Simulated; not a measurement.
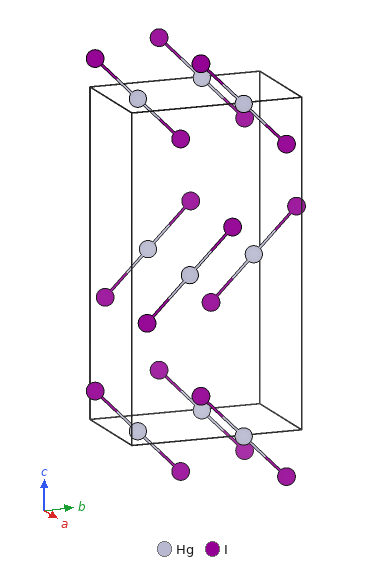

A ball-and-stick rendering, viewed slightly off an axis. Thin lines show the conventional unit cell, with boundary atoms drawn in all their periodic places. Finite groups of bonded atoms are drawn whole. Cell: a = 4.75 Å, b = 7.43 Å, c = 13.99 Å, α = 90.00°, β = 90.00°, γ = 90.00°.

The model is a structure as deposited in the Crystallography Open Database, scaled to 101.1 % of the listed volume; its atoms and cell weren't optimised. A calculation with the program used it as input.

Summary of the structure:

The solid is HgI2. The lattice is base-centred orthorhombic and the space group Cmc2_1 (No. 36). With Z = 4, the cell contains 4 Hg, 8 I. The neighbours of Hg are two I in a linear arrangement at about 2.6 Å. Each I atom has one Hg at about 2.6 Å around it. The bonds build separate HgI2 groups.

Electronic-structure method: DFT, PAW plane waves, LDA. Parameters: a kinetic-energy cutoff of 420 eV, k-points about 0.26 Å⁻¹ apart, Methfessel-Paxton smearing of 0.02 eV, no spin polarisation.

Predict the gap.

A semiconductor at this level, with a gap of 1.88 eV on the k-mesh.

What charge does Bader's analysis assign to each element?

Hg +0.33 e; I -0.16 e.

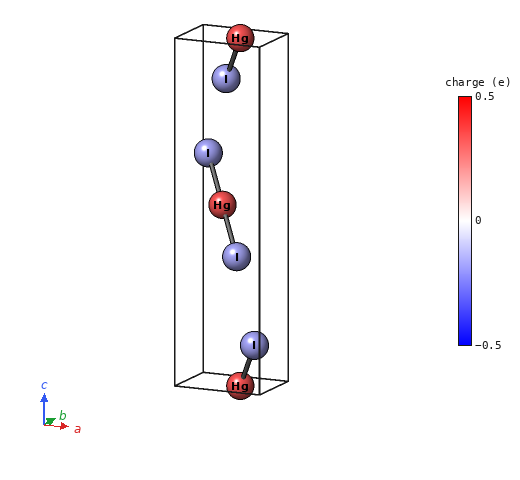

The atoms coloured by those charges. The run's cell of 6 atoms is drawn, so axes and origin can differ from the first picture.

Is the structure relaxed at this level of theory?

No. The largest force is 0.21 eV/Å, on I. The pressure is -1.7 GPa, so the cell would contract.

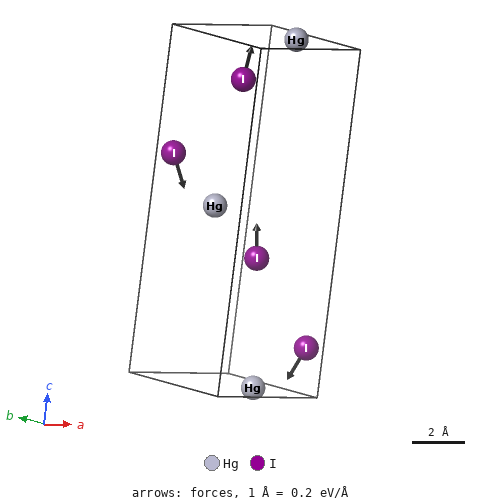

The forces as arrows. The run's cell of 6 atoms is drawn, so axes and origin can differ from the first picture.

Time and hardware: the run behind this (6 atoms in its input) took 2.6 min of wall time on one thread (processor not recorded). The program was a development build.
